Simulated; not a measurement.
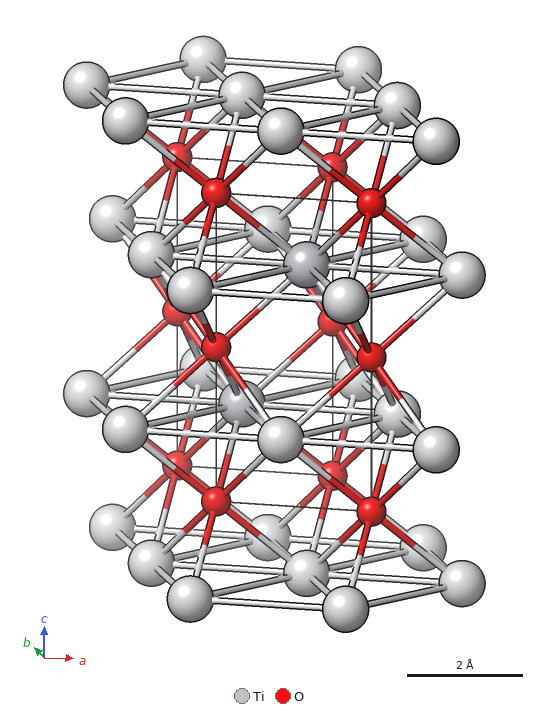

View slightly off an axis, drawn as a ball-and-stick model. The parallelepiped is the conventional unit cell. Atoms outside the box are added where they are bonded to one inside, in fainter colours. Cell: a = 2.83 Å, b = 2.83 Å, c = 5.54 Å, α = 90.00°, β = 90.00°, γ = 120.00°.

The cell started as a structure listed in the Materials Project. Earlier steps of the study may have refined or changed the cell and positions. It went into a calculation with the program.

**Notes on the structure:**

Its composition is TiO. It is primitive hexagonal, space group P6_3/mmc (No. 194). The arrangement is known as anti-NiAs type. One cell contains 2 Ti, 2 O, 4 atoms in all. Each Ti has six Ti and six O (about 2.8 Å to Ti, 2.1 Å to O). The neighbours of O are six Ti in a distorted octahedral arrangement at about 2.1 Å. Not all metal-metal contacts are counted. The bonds build a three-dimensional framework.

Electronic-structure method: unnamed code, DFT r2SCAN, scalar-relativistic, plane waves, PAW. Parameters: wavefunction cutoff 500 eV, k-grid 18×18×8, Gaussian smearing of 0.1 eV, no spin polarisation.

**Is the electronic structure metallic or gapped?**

A metal: bands cross the Fermi level.

**What net charge does each kind of atom have (Bader)?**

Ti +1.39 e; O -1.39 e.

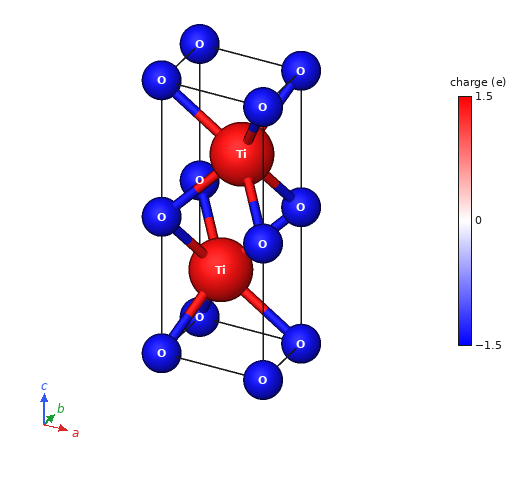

The atoms coloured by those charges. The run's cell of 4 atoms is drawn.

**Is the structure in equilibrium?**

Yes. All forces vanish to within 0.01 eV/Å. The pressure is 0.0 GPa, close to zero.

Cost: a run of the r2SCAN single point behind this (4 atoms in its input) took 4.7 min on one thread of Intel Xeon at 2.5 GHz (Skylake/Cascade Lake). Command: `dft run input.yaml --threads 1 --pin off --max-ram 2560MiB --backend cpu --events-out ev --progress --plain --runs-dir out`. The host was shared, so the time is rough. The program was a development build.
